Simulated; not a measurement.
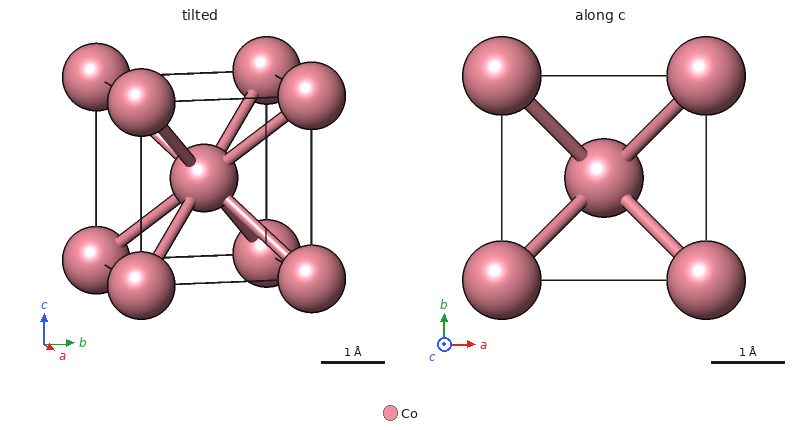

The crystal in a ball-and-stick representation, seen slightly off an axis and along the c axis. The wireframe shows the conventional unit cell.

Co, space group I4/mmm (No. 139), a = 2.80 Å, b = 2.80 Å, c = 2.94 Å, α = 90.00°, β = 90.00°, γ = 90.00°.

The calculation used DFT PBEsol, scalar-relativistic, plane waves, PAW, with plane waves up to 420 eV, k-points about 0.13 Å⁻¹ apart, Gaussian smearing of 0.15 eV, collinear spins. The state is ferromagnetic, in a cell of 1 atoms.

How large a gap does the method give, if there is one?

No gap: in this calculation bands cross the Fermi level.

How far is the cell from zero pressure?

The computed pressure is -17.2 GPa (stretched: it would shrink).

Provenance: a structure listed in the Materials Project. The cell was then strained or its atoms displaced on purpose. It went into a calculation with the program.

At this level of theory the cell isn't at rest (stretched, at -17 GPa), so its distances can differ from those at equilibrium, the more so the softer the solid, and its magnetic state may change on relaxation.

Time and hardware: the PBEsol single point behind this took 62 s (wall time) on one thread (processor not recorded). The program was a development build.
